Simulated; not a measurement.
## Ag: geometry relaxation (part 3 of 3)

The same run, continued: Ag (slab, 16 atoms in the cell); DFT PBE+D3(BJ), scalar-relativistic, plane waves, PAW, no spin polarisation; cutoff 420 eV, 5×5×1 k-mesh, Gaussian smearing of 0.1 eV. The structure derives from an entry of the Crystallography Open Database. The input holds or restrains some coordinates.

Geometry of the input (Å; fractional positions):
```
5.7606  0.0000  0.0000
0.0000  5.7606  0.0000
0.0000  0.0000  23.1101
Ag 0.2500  0.2500  0.3678
Ag 0.2500  0.7500  0.3678
Ag 0.7500  0.2500  0.3678
Ag 0.7500  0.7500  0.3678
Ag 0.5000  0.5000  0.4559
Ag 0.5000  0.0000  0.4559
Ag 0.0000  0.5000  0.4559
Ag 0.0000  0.0000  0.4559
Ag 0.7500  0.7500  0.5441
Ag 0.7500  0.2500  0.5441
Ag 0.2500  0.7500  0.5441
Ag 0.2500  0.2500  0.5441
Ag 0.0000  0.0000  0.6322
Ag 0.0000  0.5000  0.6322
Ag 0.5000  0.0000  0.6322
Ag 0.5000  0.5000  0.6322
```

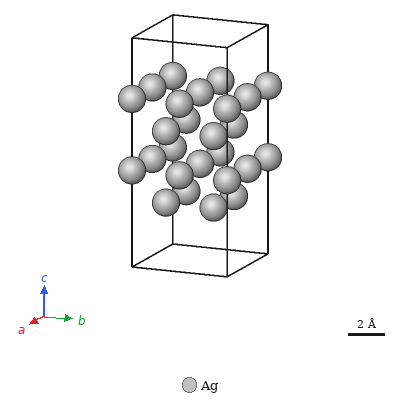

The geometry at step 3 of the log (spheres-only view of the cell of the calculation, with the vacuum cut short, seen slightly off an axis).

Trajectory as extended XYZ, continued
```
16
Lattice="5.7606 0.0000 0.0000 0.0000 5.7606 0.0000 0.0000 0.0000 23.1101" Properties=species:S:1:pos:R:3:forces:R:3 step=3 energy=-121452.18526
Ag    1.4402    1.4402    8.5000    0.0000   0.0000  -0.0124
Ag    1.4402    4.3205    8.5000    0.0000   0.0000  -0.0124
Ag    4.3205    1.4402    8.5000    0.0000   0.0000  -0.0124
Ag    4.3205    4.3205    8.5000    0.0000   0.0000  -0.0124
Ag    2.8803    2.8803   10.5367    0.0000   0.0000   0.0094
Ag    2.8803    0.0000   10.5367    0.0000   0.0000   0.0094
Ag    0.0000    2.8803   10.5367    0.0000   0.0000   0.0094
Ag    0.0000    0.0000   10.5367    0.0000   0.0000   0.0094
Ag    4.3205    4.3205   12.5962    0.0000   0.0000   0.0023
Ag    4.3205    1.4402   12.5962    0.0000   0.0000   0.0023
Ag    1.4402    4.3205   12.5962    0.0000   0.0000   0.0023
Ag    1.4402    1.4402   12.5962    0.0000   0.0000   0.0023
Ag    0.0000    0.0000   14.6365    0.0000   0.0000   0.0006
Ag    0.0000    2.8803   14.6365    0.0000   0.0000   0.0006
Ag    2.8803    0.0000   14.6365    0.0000   0.0000   0.0006
Ag    2.8803    2.8803   14.6365    0.0000   0.0000   0.0006
```

Results in brief

```json
{"quantity": "outcome", "value": "converged under the restraints of the input"}
{"quantity": "electrons treated", "value": "304"}
{"quantity": "free energy", "value": "−121452.1853 eV"}
{"quantity": "work function, top face", "value": "4.17 eV"}
{"quantity": "work function, bottom face", "value": "4.17 eV"}
{"quantity": "Fermi energy", "value": "3.568 eV"}
{"quantity": "gap on the k-point mesh", "value": "none (metallic)"}
{"quantity": "final volume", "value": "766.90 Å³"}
{"quantity": "work function (upper face)", "value": "4.17 eV"}
{"quantity": "largest force (length of the vector) at the end, held atoms and coordinates included", "value": "0.012 eV/Å"}
{"quantity": "hardware", "value": "4 threads of Intel Xeon @ 2.70GHz, 189 GiB of memory available, shared host"}
{"quantity": "wall time", "value": "81 s (CPU time 5.1 min)"}
{"quantity": "peak memory", "value": "2.8 GiB"}
```

Warnings of the run: the exchange-correlation potential is rough where the density is thin.
